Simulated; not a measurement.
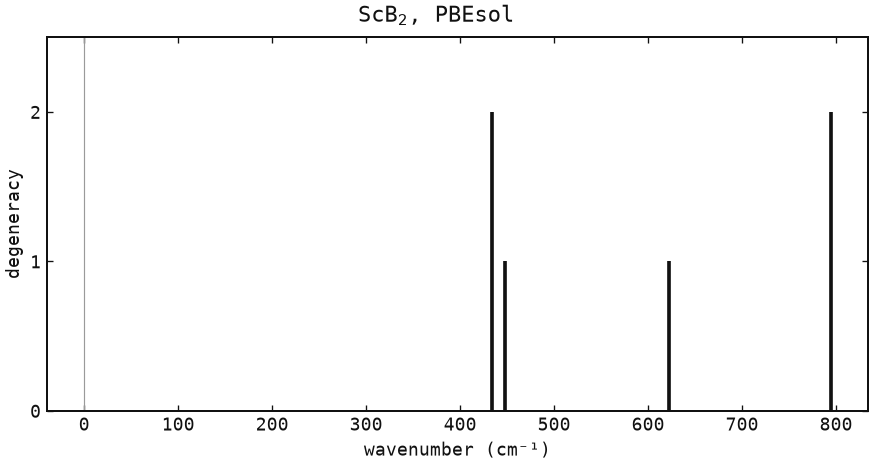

How it was computed, with an electronic-structure code: harmonic phonon frequencies at the zone centre with atoms at rest in the given cell, without the long-range term of polar modes, the three translations left out, imaginary frequencies are negative; plane waves with PAW datasets, Γ-centred k mesh. Level: PBEsol, no spin polarisation.

- wave cutoff: 420 eV
- k mesh: 18×18×12
- occupations: Fermi–Dirac
- smearing width: 0.15 eV
- pressure: 3 GPa
- phonon method: linear response

Structure:
```cif
data_structure
_symmetry_space_group_name_H-M 'P 1'
_symmetry_Int_Tables_number 1
_cell_length_a 3.1114
_cell_length_b 3.1114
_cell_length_c 3.4676
_cell_angle_alpha 90.000
_cell_angle_beta 90.000
_cell_angle_gamma 120.000
_cell_volume 29.07
loop_
_atom_site_label
_atom_site_type_symbol
_atom_site_fract_x
_atom_site_fract_y
_atom_site_fract_z
_atom_site_occupancy
Sc1 Sc 0.00000 0.00000 0.00000 1
B1 B 0.33333 0.66667 0.50000 1
B2 B 0.66667 0.33333 0.50000 1
```

Zone-centre optical phonon frequencies (the three acoustic modes are left out) for ScB₂, space group P6/mmm (No. 191).

No frequency is imaginary, so the structure is stable to these displacements (zone-boundary modes weren't tested here). The highest mode lies at 794.2 cm⁻¹. The optical modes lie at 433.6 (×2), 447.9, 622.6, 794.2 (×2) cm⁻¹.

Caveats: metal sensitive to the k mesh.

The PBEsol phonon run behind this took 71 s of wall time on one thread of Arm Neoverse V2, with a peak memory of 1.1 GiB. The command was `dft run input.yaml --threads 1 --pin off --max-ram 3072MiB --backend cpu --events-out ev --progress --plain --runs-dir out`. The host was shared with other jobs. The program was a development build.
